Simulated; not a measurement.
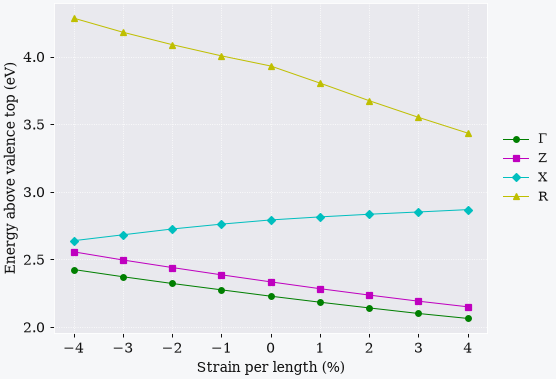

Lowest conduction level at each named k point, counted from the valence-band top at A. The names follow the standardised cell of this lattice; in reduced coordinates of the cell that was run, Z is (0, 0, 0.5), X is (0, 0.5, 0), R is (0, 0.5, 0.5) and A is (0.5, 0.5, 0.5).

System: BaTiO3, space group P4mm (No. 99), 5 atoms in the cell, relaxed with r2SCAN; unstrained, a = 3.972 Å, c = 4.113 Å (tetragonal axes). All lengths are scaled by the strain listed, and the atoms are relaxed again with r2SCAN. Points keep the names and reduced coordinates of the unstrained primitive cell. r2SCAN, built-in PAW set, no spin polarisation, no spin-orbit coupling, 6×6×6 k mesh, 500 eV cutoff, fixed occupations.

Q: How does each level move from −4 % to +4 %?

A: Γ falls by 0.37 eV, Z falls by 0.41 eV, X rises by 0.23 eV and R falls by 0.86 eV.

Q: How fast do the levels move with strain?

A: Straight lines through the points have slopes of −45 at Γ, −51 at Z, +28 at X and −105 at R (meV for each 1 % of strain). The points bend away from straight lines by up to 0.05 eV, so these are means over the range.

The values:
```csv
strain,Γ (eV),Z (eV),X (eV),R (eV)
−4 %,2.43,2.56,2.64,4.29
−3 %,2.37,2.50,2.68,4.18
−2 %,2.32,2.44,2.73,4.09
−1 %,2.28,2.39,2.76,4.01
0 %,2.23,2.33,2.79,3.93
+1 %,2.18,2.28,2.82,3.81
+2 %,2.14,2.24,2.83,3.67
+3 %,2.10,2.19,2.85,3.55
+4 %,2.06,2.15,2.87,3.43
```

The PAW data sets were made with another functional. LDA, GGA and most meta-GGA functionals understate gaps. The cell comes from a database of computed structures, and whether it is the stable form of this composition wasn't checked.

Cost: 9 timed runs behind this (r2SCAN single point; inputs of 5 atoms) needed 6.4 to 8.6 s of wall time each (median 7.3 s), on 2 threads of AMD EPYC 7R13 (Zen 3). Launch command: `dft run input.yaml --threads 2 --pin off --max-ram 20275MiB --backend cpu --events-out ev --progress --plain --runs-dir out`. The hosts were shared with other jobs. The program was a development build.
